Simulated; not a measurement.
```cif
data_structure
_symmetry_space_group_name_H-M 'P 1'
_symmetry_Int_Tables_number 1
_cell_length_a 7.9760
_cell_length_b 7.9760
_cell_length_c 7.9760
_cell_angle_alpha 90.000
_cell_angle_beta 90.000
_cell_angle_gamma 90.000
_cell_volume 507.41
loop_
_atom_site_label
_atom_site_type_symbol
_atom_site_fract_x
_atom_site_fract_y
_atom_site_fract_z
_atom_site_occupancy
Mg1 Mg 0.50000 0.00000 0.00000 1
Mg2 Mg 0.00000 0.50000 0.00000 1
Mg3 Mg 0.00000 0.00000 0.50000 1
Mg4 Mg 0.50000 0.50000 0.50000 1
Zr1 Zr 0.00000 0.00000 0.00000 1
Zr2 Zr 0.50000 0.50000 0.00000 1
Zr3 Zr 0.50000 0.00000 0.50000 1
Zr4 Zr 0.00000 0.50000 0.50000 1
F1 F 0.25238 0.00000 0.00000 1
F2 F 0.75238 0.50000 0.00000 1
F3 F 0.75238 0.00000 0.50000 1
F4 F 0.25238 0.50000 0.50000 1
F5 F 0.74762 0.00000 0.00000 1
F6 F 0.24762 0.50000 0.00000 1
F7 F 0.24762 0.00000 0.50000 1
F8 F 0.74762 0.50000 0.50000 1
F9 F 0.00000 0.25238 0.00000 1
F10 F 0.50000 0.75238 0.00000 1
F11 F 0.50000 0.25238 0.50000 1
F12 F 0.00000 0.75238 0.50000 1
F13 F 0.50000 0.24762 0.00000 1
F14 F 0.00000 0.74762 0.00000 1
F15 F 0.00000 0.24762 0.50000 1
F16 F 0.50000 0.74762 0.50000 1
F17 F 0.00000 0.00000 0.25238 1
F18 F 0.50000 0.50000 0.25238 1
F19 F 0.50000 0.00000 0.75238 1
F20 F 0.00000 0.50000 0.75238 1
F21 F 0.50000 0.00000 0.24762 1
F22 F 0.00000 0.50000 0.24762 1
F23 F 0.00000 0.00000 0.74762 1
F24 F 0.50000 0.50000 0.74762 1
```

Space group Fm-3m; a structure from a database of computed crystals, not necessarily the ambient phase.

The calculation used DFT PBEsol, scalar-relativistic, plane waves, PAW.

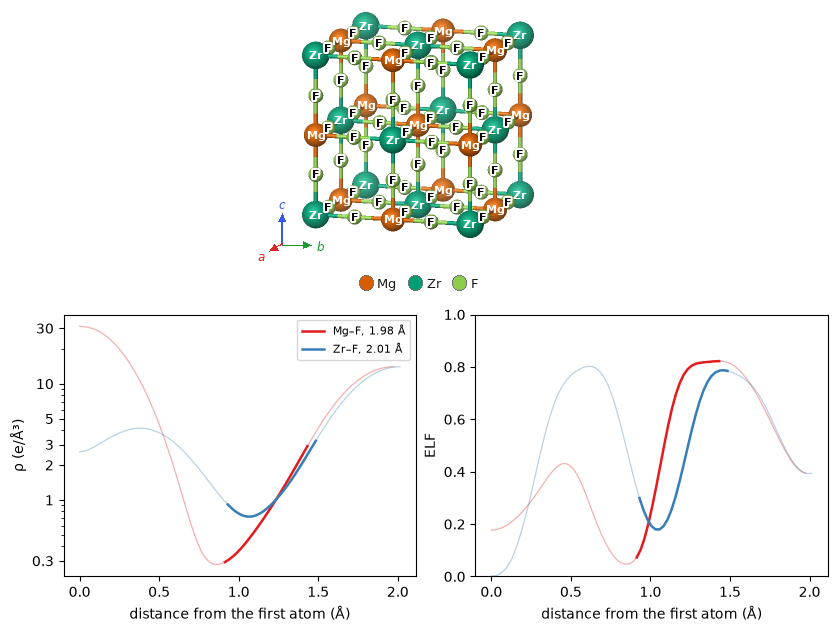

MgZrF₆. Valence charge density (pseudo) and ELF along straight lines between neighbouring atoms. Thin, pale parts lie inside the atomic spheres. The structure is drawn too.

The density is the valence pseudo-density of a PAW calculation; it isn't the true density close to the nuclei.

Question: Compare the contacts.

Answer: Mg–F (1.98 Å): ρ at the midpoint is about 0.35 e/Å³; the ELF peaks at about 0.80 in the valence shell of F, 0.5 Å from its nucleus, and is about 0.20 at the midpoint: an ionic contact with no shared pair.
Zr–F (2.01 Å): the density is about 0.76 e/Å³ at the midpoint; the ELF peaks at about 0.80 in the valence shell of F, 0.6 Å from its nucleus, and drops to about 0.20 between the two atoms: no localised pair shows between them.

Timing: the PBEsol single point behind this (8 atoms in its input) took 7.3 s of wall time on one thread of Arm Neoverse V1, with a peak memory of 0.4 GiB. The command was `dft run input.yaml --threads 1 --pin off --max-ram 2560MiB --backend cpu --events-out ev --progress --plain --runs-dir out`. The host was shared with other jobs. The program was a development build.
